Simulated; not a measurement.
**Run report: Ga$_{8}$N$_{8}$F, geometry relaxation (part 1 of 4)**

- system: Ga$_{8}$N$_{8}$F (slab, 17 atoms in the cell)
- method: DFT PBE, scalar-relativistic, plane waves, PAW, PAW set soft_1, spin-polarised

The structure derives from an entry of the Crystallography Open Database. The input holds or restrains some coordinates. Figures and captions count atoms from 1; the log counts them from 0 in places.

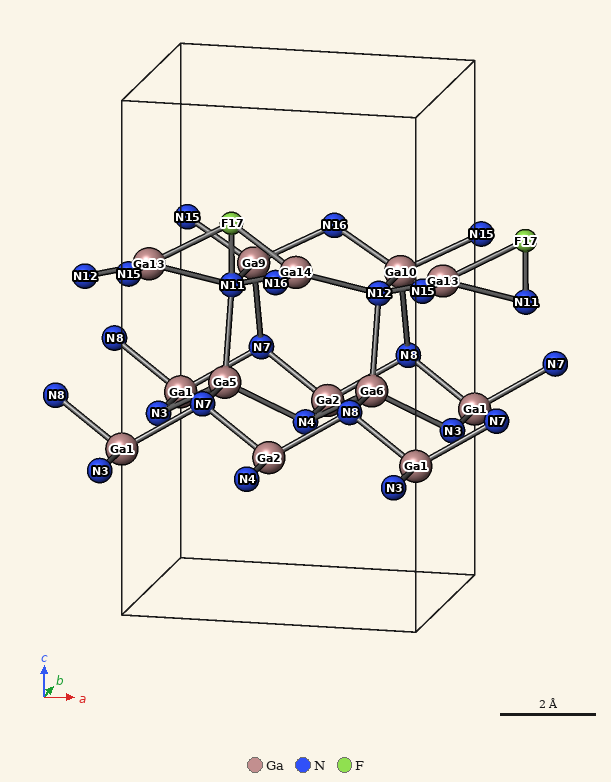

Figure 1. The starting structure (ball-and-stick view of the cell of the calculation, with the vacuum cut short, seen slightly off an axis; bonded neighbours outside the cell are drawn too; atoms are numbered from 1 in the order of the input). An atom can appear more than once, as a periodic image.

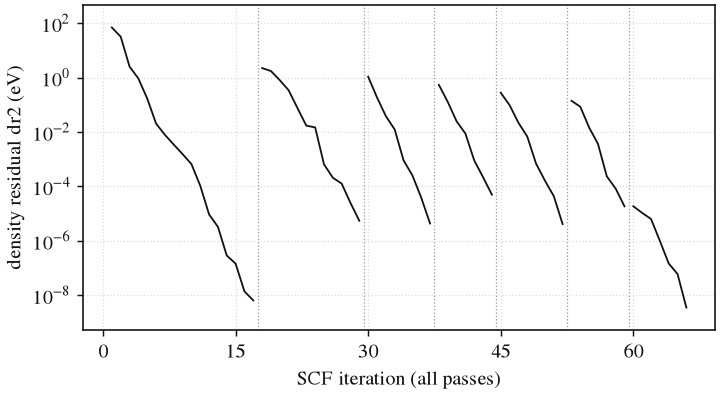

Figure 2. Convergence of the self-consistent field: density residual dr2 against the SCF iteration. The dotted lines part the SCF passes of the relaxation: geometry steps, rejected trials and re-solves on a re-selected basis. The 7 passes take 7 to 17 iterations each, 66 in all.

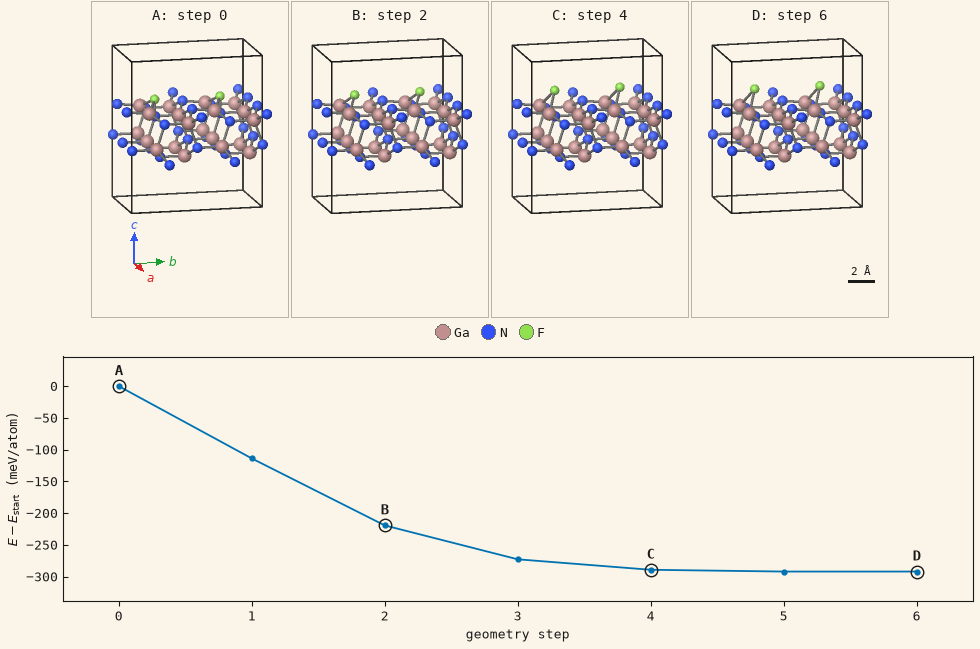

Figure 3. Frames of the restrained relaxation (ball-and-stick view of the 1 × 2 repeat of the cell, with the vacuum cut short (origin shifted), with bonded neighbours outside it, seen slightly off an axis) above the curves, on which the letters mark them (the first geometry is step 0 here and step 1 in the log).

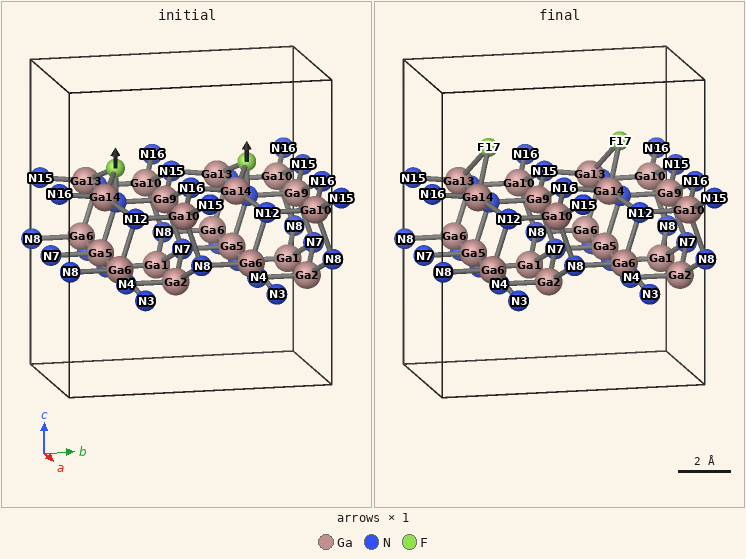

Figure 4. Before (left) and after (right) the restrained relaxation, at one scale (ball-and-stick view of the 1 × 2 repeat of the cell, with the vacuum cut short (origin shifted), with bonded neighbours outside it, seen slightly off an axis). The black arrows give the displacements, at true length. After 6 geometry steps the energy has fallen by 292 meV per atom. Largest force component left free by the constraints: 13 eV/Å at the start, 0.015 eV/Å at the end. The largest move is that of F17, 0.83 Å. Ga and N stay in place. The lattice vectors keep their values. Among the contacts that change: N11–F17 1.354 → 2.181 Å, Ga13–F17 1.964 → 2.418 Å. Near contacts open: N11–F17 (1.35 → 2.18 Å). Among the angles that change: Ga13–F17–Ga14 110.0° → 83.4°, N11–Ga14–F17 41.0° → 59.3°, N16–Ga14–F17 111.1° → 104.6°. (Atoms are counted from 1 in the order of the input.)

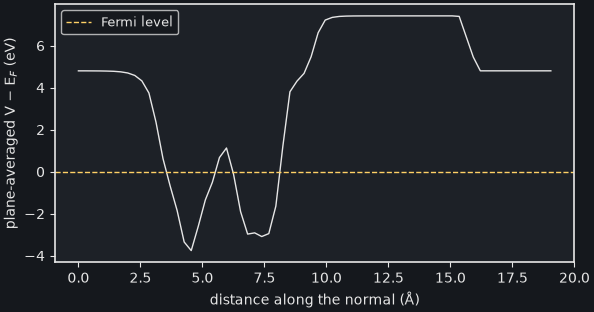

Figure 5. Plane average of the electrostatic potential energy of an electron across the cell, from the Fermi level. The vacuum level lies 7.41 eV above the Fermi level on the upper side and 4.80 eV on the lower.

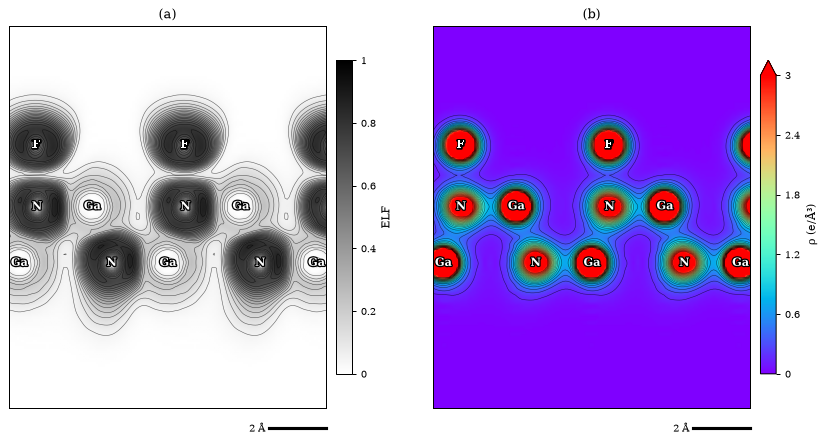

Figure 6. (a) electron localisation function; (b) valence charge density (pseudo) on the (100) plane of the calculation cell, a cut from vacuum to vacuum. Atoms in the plane: Ga, N and F. Ga–N (1.94 Å): ρ at the midpoint is about 0.76 e/Å³; the ELF is about 0.45 at the midpoint. Ga–N (2.08 Å): the density is about 0.55 e/Å³ at the midpoint; the ELF is about 0.40 at the midpoint. The density dies away to nearly zero in the vacuum. The fields are those of the smooth PAW valence density.

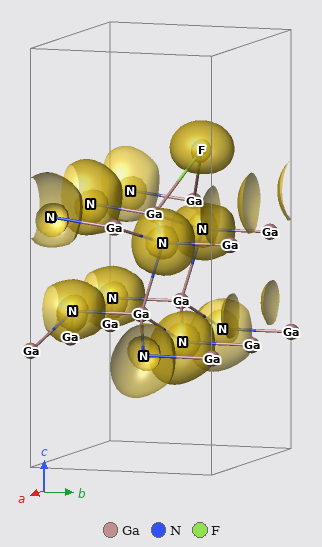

Figure 7. Isosurface of the electron localisation function at 0.7 (yellow), seen slightly off an axis. Only the valence region is drawn (cores and ρ < 0.01 e/Å³ removed). Sticks mark near contacts. Profiles from the grid: Ga–N (1.83 Å): the ELF is about 0.55 at the midpoint.

The input that produced these results follows, with the program's output.

The input:
```yaml
crystal:
  lattice:
    - [6.4373054514, 0.0, 0.0]
    - [0.0, 5.2434880734, 0.0]
    - [0.0, 0.0, 19.1910778269]
  atoms:
    - { symbol: Ga, position: [0.0, 0.0008659249, 0.2084301901] }
    - { symbol: Ga, position: [0.5, 0.0008659249, 0.2084301901] }
    - { symbol: "N", position: [0.0, 0.6241340751, 0.2084301901] }
    - { symbol: "N", position: [0.5, 0.6241340751, 0.2084301901] }
    - { symbol: Ga, position: [0.25, 0.5008659249, 0.2568456578] }
    - { symbol: Ga, position: [0.75, 0.5008659249, 0.2568456578] }
    - { symbol: "N", position: [0.25, 0.1241340751, 0.2568456578] }
    - { symbol: "N", position: [0.75, 0.1241340751, 0.2568456578] }
    - { symbol: Ga, position: [0.25, 0.9918618156, 0.3610150164] }
    - { symbol: Ga, position: [0.75, 0.9918618156, 0.3610150164] }
    - { symbol: "N", position: [0.25, 0.6214454689, 0.360282998] }
    - { symbol: "N", position: [0.75, 0.6214454689, 0.360282998] }
    - { symbol: Ga, position: [0.0, 0.4623164221, 0.3897090819] }
    - { symbol: Ga, position: [0.5, 0.4623164221, 0.3897090819] }
    - { symbol: "N", position: [0.0, 0.1155219646, 0.4007632034] }
    - { symbol: "N", position: [0.5, 0.1155219646, 0.4007632034] }
    - { symbol: F, position: [0.25, 0.6155219646, 0.4308114908], spin: 1.0 }
basis:
  ecutwfc: 420
kpoints:
  mp_grid: { grid: [4, 5, 1] }
hamiltonian:
  xc: pbe
  pseudopotentials: { kind: paw, paw: { folder: soft_1 } }
scf:
  occupations: { method: gaussian, width: 0.05 }
output:
  forces: true
  eigenvalues: true
  populations: true
  write_density: true
  write_potential: true
  elf: true
  volumetric_format: npy
magnetization:
  spin_polarized: true
relax:
  adjacent_minimum: "off"
  f_tol: 0.025
  max_steps: 16
  constraints:
    - { sites: [0, 1, 2, 3, 4, 5, 6, 7, 8, 9, 10, 11, 12, 13, 14, 15] }
    - { sites: [16], fix: xy }
efield:
  axis: 3
  dipole_correction: true
  ramp_width: 0.04
```

Launch command:
```bash
dft run input.yaml --threads 4 --pin off --max-ram 12288MiB --backend cpu --events-out ev --progress --plain --runs-dir out
```

Log:
```
Engine: dft, aarch64-unknown-linux-gnu
Pseudopotentials: kind: paw
Pseudopotential: Ga, paw, valence charge 13, recommended cutoff 420 eV (normal), [file]
Pseudopotential: N, paw, valence charge 5, recommended cutoff 420 eV (normal), [file]
Pseudopotential: F, paw, valence charge 7, recommended cutoff 420 eV (normal), [file]
Functional definition: PBE
  parameter kappa = 0.804
  parameter beta = 0.06672455060314922
  exchange = pbe_x(kappa = kappa, mu = beta*pi^2/3)
  correlation = pbe_c(beta = beta)
Crystal: 17 atoms, lattice volume = 647.774 Å³
Basis set: ecut = 420 eV, 12697 PW (Γ), exchange–correlation on 90×72×270 points (8 copies of the dense FFT grid, shifted against one another)
Bands: 93, of which v1, the nominal top of the filled ones, is band 76 counted from 1 (75 counted from 0)
Symmetry: 2 space group operations
k-points: 9 of 20 (time reversal used)
Non-local potential: Ga, projectors of the file, l = 0: 2, l = 1: 2, l = 2: 3, l = 3: 1
Non-local potential: N, projectors of the file, l = 0: 2, l = 1: 2, l = 2: 1
Non-local potential: F, projectors of the file, l = 0: 2, l = 1: 2, l = 2: 1
PAW form: soft (Blöchl's): semilocal exchange-correlation on the pseudo side does not see the compensation charge
PAW one-centre angular grid: Ga, 590 points (default); XC on 64 Gauss nodes
PAW one-centre angular grid: N, 110 points (default); XC on 64 Gauss nodes
PAW one-centre angular grid: F, 110 points (default); XC on 64 Gauss nodes
Initial density: superposition of atomic densities (neutral atoms: chi_scale 0, normalization atom)
Starting moments: Σ|m| = 1 μB on 1 of 17 sites
Initial wavefunctions: pseudopotential atomic-orbital guess
Functional: x = pbe(κ = 0.804, μ = 0.2195149727645171), c = pbe(β = 0.06672455060314922)
```

Time and hardware: the PBE relaxation behind this (17 atoms in its input) needed 6.5 min (wall time) on 4 threads of Arm Neoverse V2, with a peak memory of 1.9 GiB. The host was shared with other jobs. The program was a development build.
